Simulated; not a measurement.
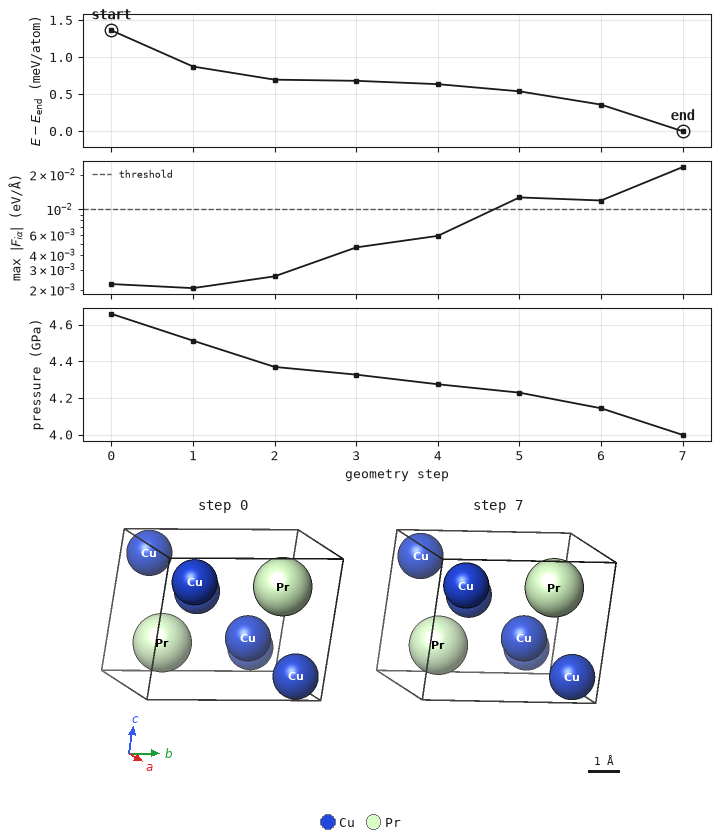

First and last geometry of a relaxation of crystalline PrCu$_{2}$ (built on the PrCu2-type type), with the history of the run. The picture is a spheres-only view of the reduced cell, seen slightly off an axis. Lengths and directions refer to the drawn axes.

Case: volume × 0.945.

These are results of DFT PBE+U, scalar-relativistic, plane waves, PAW, not measurements.

The input:
```yaml
crystal:
  lattice:
    - [-2.1417190707, 3.6781081517, 3.6591325648]
    - [2.1417190707, -3.6781081517, 3.6591325648]
    - [2.1417190707, 3.6781081517, -3.6591325648]
  atoms:
    - { symbol: Cu, position: [0.3339700572, 0.8325120996, 0.5014579577] }
    - { symbol: Cu, position: [0.6660299428, 0.1674879004, 0.4985420423] }
    - { symbol: Cu, position: [0.1689458581, 0.1674879004, 0.0014579577] }
    - { symbol: Cu, position: [0.8310541419, 0.8325120996, 0.9985420423] }
    - { symbol: Pr, position: [0.2486922344, 0.4986922344, 0.75], spin: 2.21 }
    - { symbol: Pr, position: [0.7513077656, 0.5013077656, 0.25], spin: 2.21 }
basis:
  ecutwfc: 420
  ecutrho_ratio: 4
kpoints:
  mp_grid: { grid: [6, 6, 6] }
hamiltonian:
  xc: pbe
  hubbard:
    sites:
      - { species: Pr, l: f, u_eff: 6.0, starting_ns: start.occupation_matrices }
    ns_hold: { iters: 6 }
scf:
  occupations: { method: gaussian, width: 0.05 }
  lower_state_search: "off"
output:
  forces: true
  stress: true
  eigenvalues: true
  populations: true
magnetization:
  spin_polarized: true
relax:
  f_tol: 0.01
  max_steps: 40
  cell: { stress_tol: 0.1, fix: [volume] }
```

Command:
```bash
dft run input.yaml --threads 4 --pin off --max-ram 7168MiB --backend cpu --events-out ev --progress --plain --runs-dir out
```

Did the run converge, and what did it change?

The run was cut off at its time limit before it had confirmed the relaxation, so the last structure need not be the relaxed one. The largest moves relative to the cell, 0.088 Å, are those of Cu1, Cu2, Cu3 and Cu4. Cu2 goes along [−1 1 1]. By element the largest moves are Cu 0.088 Å, Pr 0.083 Å. The drawn cell changes at constant volume: a 4.283 → 4.314 Å (+0.7 %), b = c 5.613 → 5.603 Å (−0.2 %), α 81.4° → 82.8°, β 67.6° → 67.4°, γ 67.6° → 67.4°. Near-neighbour distances that change, for instance: Cu1–Cu2 2.452 → 2.482 Å, Cu1–Pr5 3.051 → 3.076 Å, Cu1–Cu3 2.459 → 2.483 Å, Cu1–Pr6 3.075 → 3.054 Å. The space group stays Imma (No. 74). After 7 geometry steps the energy has fallen by 1.4 meV per atom. The largest force component goes from 0.0022 to 0.023 eV/Å. Pressure: 4.66 GPa at the start and 4.00 GPa at the end.

| step | E − E(0), meV/atom | largest force component, eV/Å | pressure, GPa |
| --- | --- | --- | --- |
| 0 | 0.00 | 0.0022 | 4.66 |
| 1 | -0.49 | 0.0021 | 4.51 |
| 2 | -0.67 | 0.0026 | 4.37 |
| 3 | -0.68 | 0.0047 | 4.33 |
| 4 | -0.73 | 0.0059 | 4.27 |
| 5 | -0.82 | 0.0127 | 4.23 |
| 6 | -1.00 | 0.0119 | 4.14 |
| 7 | -1.36 | 0.0233 | 4.00 |

Time and hardware: the PBE+U fixed-volume relaxation behind this (6 atoms in its input) was stopped at its time limit after 2.6 min of wall time on 4 threads of Arm Neoverse V2, with a peak memory of 1 GiB. The host was shared, and the program was a development build.
